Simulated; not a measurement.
Te. A set of calculations on one system.

Space group P2_12_12. No gap opens at this level; semilocal functionals can close small gaps. The cell comes from a database of computed structures, not from a measurement.

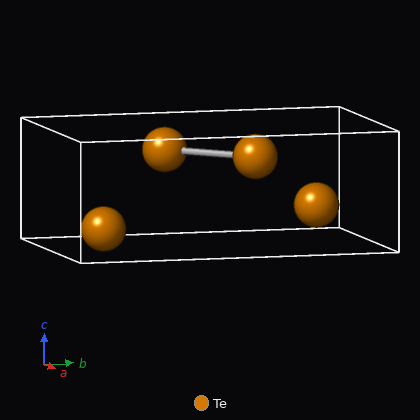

The conventional cell.

The calculation's input:

```
crystal:
  lattice:
    - [5.4710358333, 0.0, 0.0]
    - [0.0, 8.36933982, 0.0]
    - [0.0, 0.0, 3.0803180595]
  atoms:
    - { symbol: Te, position: [0.81076475, 0.10692693, 0.23611676] }
    - { symbol: Te, position: [0.68923525, 0.60692693, 0.76388324] }
    - { symbol: Te, position: [0.18923525, 0.89307307, 0.23611676] }
    - { symbol: Te, position: [0.31076475, 0.39307307, 0.76388324] }
basis:
  ecutwfc: 420
  fft_grid_basis: typed
kpoints:
  mp_grid: { grid: [6, 4, 10] }
hamiltonian:
  xc: pbe
  pseudopotentials: { kind: paw }
scf:
  occupations: { method: gaussian, width: 0.05 }
output:
  forces: true
  stress: true
  eigenvalues: true
  bader: true
  write_density: true
  volumetric_format: npy
  elf: true
```

Run with:

```sh
dft run input.yaml --threads 1 --pin off --max-ram 2560MiB --backend cpu --events-out ev --progress --plain --runs-dir out
```

The picture shows the conventional cell (a = 5.47 Å, b = 8.37 Å, c = 3.08 Å, α = 90.00°, β = 90.00°, γ = 90.00°).

Level of theory: DFT PBE, scalar-relativistic, plane waves, PAW.

Core electrons are frozen (PAW), so the maps are meaningful between the atoms, not at the nuclei.

Part 1: Bonding charge

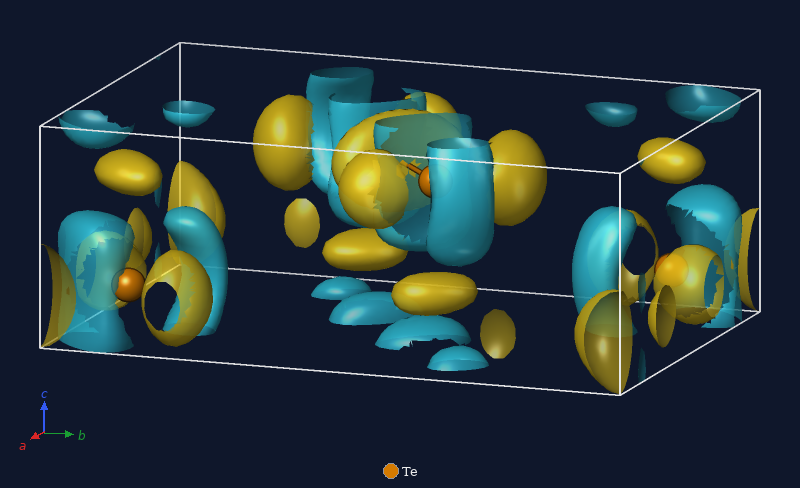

Bonding charge density, ρ(crystal) − Σ ρ(neutral atoms): yellow surfaces at +0.02 and cyan ones at −0.02 e/Å³, in the conventional cell seen slightly off an axis (the regions close to the nuclei are left out). Cores are masked to 0.9 Å (Te).

Q: Where does charge go when the atoms form this crystal?

A: Te–Te (2.74 Å): Δρ is +0.08 e/Å³ at the midpoint, where it peaks: a build-up of bond charge.
Over the whole cell, outside the masked cores, the largest gain, 0.08 e/Å³, lies 1.4 Å from a tellurium nucleus, and the largest loss lies at the edge of the masked core of Te.
In all about 0.16 e an atom is rearranged against the free atoms.

Part 2: States by energy

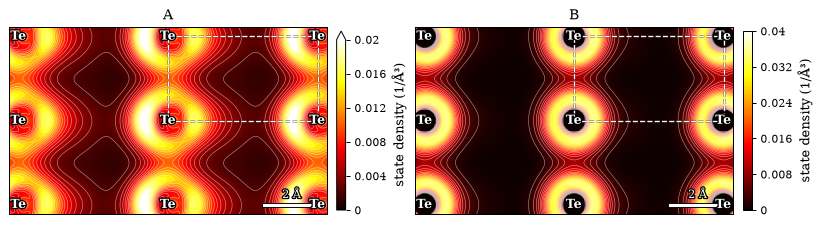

Te: densities of the states in two energy windows, on the (010) plane of the conventional cell.

Q: Match the panels to the energy ranges (zero at the Fermi level): −13.7 to −8.7 eV and −3.9 to −1.9 eV.

A: Panel A: −3.9 to −1.9 eV, the middle third of the occupied valence band, mainly Te 5p (95 %).
Panel B: −13.7 to −8.7 eV, a separate group of bands, mainly Te 5s (90 %) and Te 5p (10 %).
The characters are Löwdin shares on a minimal set of atomic orbitals.

Part 3: Change of volume

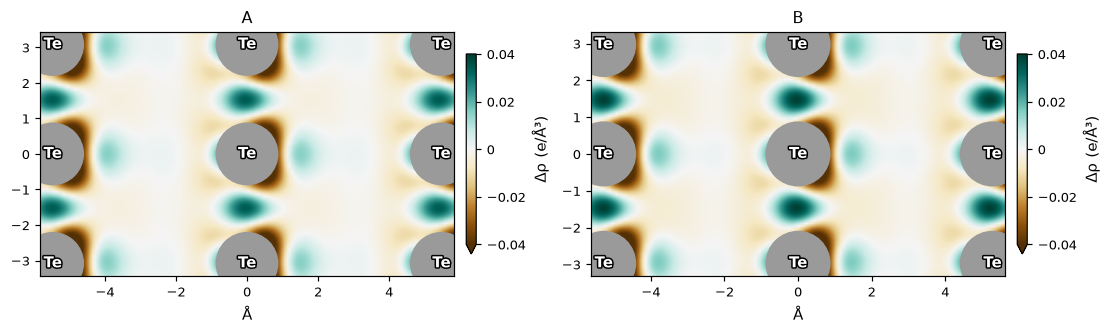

Te: deformation density on the (010) plane of the conventional cell at two volumes, with the same fractional coordinates and one colour scale. Grey discs cover the cores. Panel B has 90 % of the volume of panel A.

Q: What changes between the database cell and the scaled one?

A: The pressure is 0.5 GPa in A and 6.4 GPa in B. The rearranged charge is 0.16 e an atom in A and 0.15 e in B. The scaled cell isn't relaxed: forces reach 1.2 eV/Å.

Part 4: Moving an atom

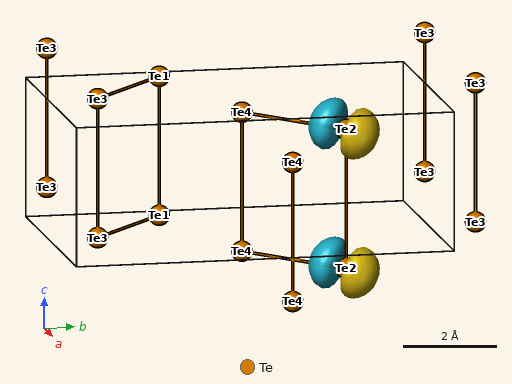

Te: one atom of the 4-atom cell (and its periodic copies) was moved a little. Density after less density before, yellow at +0.8 and cyan at −0.8 e/Å³, seen slightly off an axis; cell a = 5.47 Å, b = 8.37 Å, c = 3.08 Å, α = 90.00°, β = 90.00°, γ = 90.00°. The lobes lie largely inside the PAW sphere, where the density is a smoothed one.

Q: Which atom moved, and which way?

A: Te2 moved towards the yellow lobe, to the right in the picture. In the run the shift was 0.10 Å along [1 1 −1] in the axes of the cell drawn.

Q: How much does the computed force on the atom change?

A: The force on it changes by 0.62 eV/Å along the move, against it: a stiffness of about 6.2 eV/Å² for this sublattice shift.

Part 5: Putting it together

The two pressures give a mean stiffness −ΔP/Δln V of about 56 GPa over this range, with the atoms held at their fractional positions.

Run times: 2.2 min (base cell), 110 s (state densities), 2.2 min (scaled cell) and 2.8 min (moved atom), on 1 thread of Arm Neoverse N1, with other jobs on the host.
